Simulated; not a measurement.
```
CELL_PARAMETERS angstrom
4.39385 0.00000 0.00000
-2.19692 3.80519 0.00000
0.00000 0.00000 26.65958
ATOMIC_POSITIONS crystal
Sb 0.00000 0.00000 0.28132
Ga 0.33333 0.66667 0.31497
Sb 0.33333 0.66667 0.41589
Ga 0.66667 0.33333 0.44954
Sb 0.66667 0.33333 0.55046
Ga 0.00000 0.00000 0.58411
Sb 0.00000 0.00000 0.68503
Ga 0.33333 0.66667 0.71868
```

Not relaxed (largest force component 0.5 eV/Å).

Level of theory: DFT PBE, scalar-relativistic, plane waves, PAW.

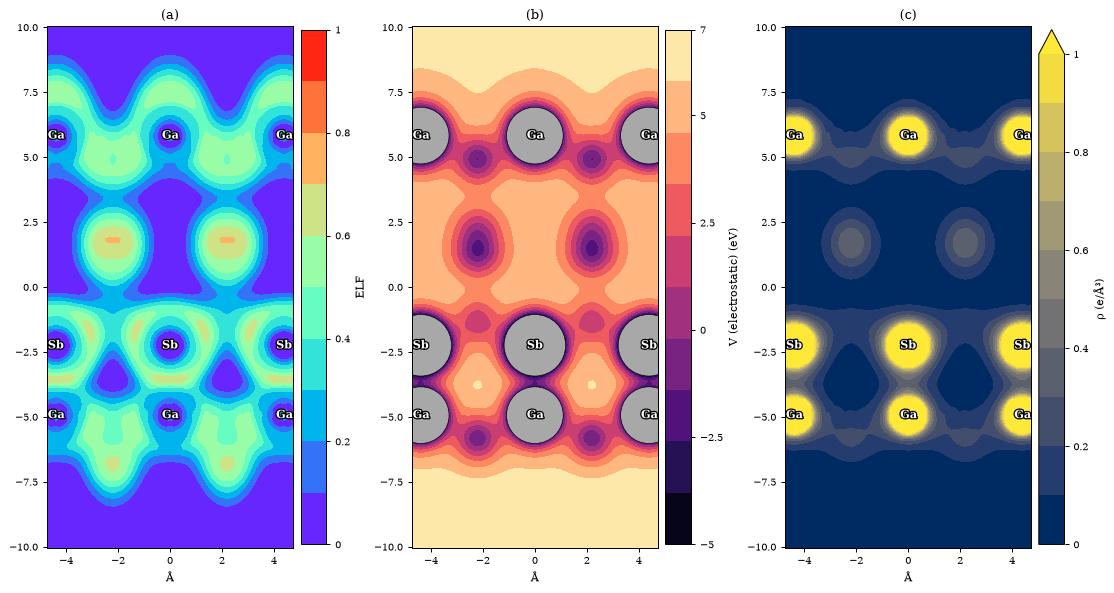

GaSb (slab). (a) ELF; (b) electrostatic potential energy of an electron; (c) valence pseudo-density on the (010) plane of the calculation cell, a cut from vacuum to vacuum. Grey discs cover the atomic cores in the potential map.

In a PAW calculation such maps are meaningful between the atoms, not at the nuclei.

Read the bonding off the picture.

Answer. The plane passes through Ga and Sb nuclei.
Ga–Sb (2.69 Å): ρ at the midpoint is about 0.4 e/Å³, with its minimum of 0.33 e/Å³ about 1.2 Å from Ga; the ELF peaks at about 0.70 between the atoms.
The density dies away to nearly zero in the vacuum.
Outside the cores the potential energy rises away from the atoms and is highest in the vacuum; its zero is arbitrary.

Metal or insulator at this level of theory?

Answer. It has no gap at the Fermi level at this level of theory.

Timing: the PBE single point behind this (8 atoms in its input) took 26 s of wall time on one thread of Intel Xeon 6975P-C (Granite Rapids), with a peak memory of 0.73 GiB. The command was `dft run input.yaml --threads 1 --pin off --max-ram 2560MiB --backend cpu --events-out ev --progress --plain --runs-dir out`. The host was shared, and the program was a development build.
